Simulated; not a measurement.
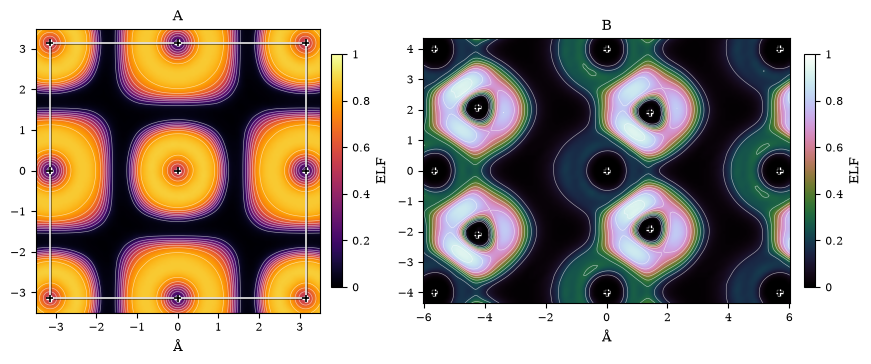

The electron localisation function of 2 systems, each on a plane through atoms (crosses mark nuclei in the plane).

Method: DFT, PBE0, plane waves, PAW.

System 1: KCl, the (001) plane of the conventional cell. Space group Fm-3m; a cell that goes back to a database of computed crystals (as listed there, or changed since), not necessarily the ambient phase; started from the database structure prototype, which need not be the ambient phase.

```xyz
8
Lattice="6.2898 0.0000 0.0000 0.0000 6.2898 0.0000 0.0000 0.0000 6.2898" Properties=species:S:1:pos:R:3 pbc="T T T"
K     0.0000    0.0000    0.0000
K     3.1449    3.1449    0.0000
K     3.1449    0.0000    3.1449
K     0.0000    3.1449    3.1449
Cl    3.1449    0.0000    0.0000
Cl    0.0000    3.1449    0.0000
Cl    0.0000    0.0000    3.1449
Cl    3.1449    3.1449    3.1449
```

System 2: ZnSnP2, the (11̄0) plane of the conventional cell. Space group I-42d; a cell that goes back to a database of computed crystals (as listed there, or changed since), not necessarily the ambient phase; started from the database structure prototype, which need not be the ambient phase.

```xyz
16
Lattice="5.6504 0.0000 0.0000 0.0000 5.6504 0.0000 0.0000 0.0000 11.3271" Properties=species:S:1:pos:R:3 pbc="T T T"
Zn    0.0000    2.8252    2.8318
Zn    2.8252    0.0000    8.4954
Zn    0.0000    0.0000    0.0000
Zn    2.8252    2.8252    5.6636
Sn    2.8252    0.0000    2.8318
Sn    0.0000    2.8252    8.4954
Sn    0.0000    0.0000    5.6636
Sn    2.8252    2.8252    0.0000
P     1.2898    1.4126    1.4159
P     4.1150    4.2378    7.0795
P     4.2378    1.5354    4.2477
P     1.4126    4.3607    9.9112
P     1.4126    4.1150    4.2477
P     4.2378    1.2898    9.9112
P     1.5354    1.4126    7.0795
P     4.3607    4.2378    1.4159
```

Match each panel to its system.

Answer. Panel A is system 1, KCl: the plane holds K and Cl. K–Cl (3.14 Å): the ELF is about 0.05 at the midpoint; a closed-shell, largely ionic contact. Panel B is system 2, ZnSnP2: the plane holds Zn, Sn and P. Zn–P (2.38 Å): the ELF peaks at about 0.95 in the valence shell of P, 0.7 Å from its nucleus, and is about 0.65 at the midpoint.

Time and hardware: of two timed runs behind this (PBE0 single point; inputs of 2 to 8 atoms), the shorter took 74 s of wall time and the longer 76 s, on one NVIDIA H100 GPU, with 2 threads of AMD EPYC 7R13 (Zen 3). The hosts were shared with other jobs. The program was a development build.
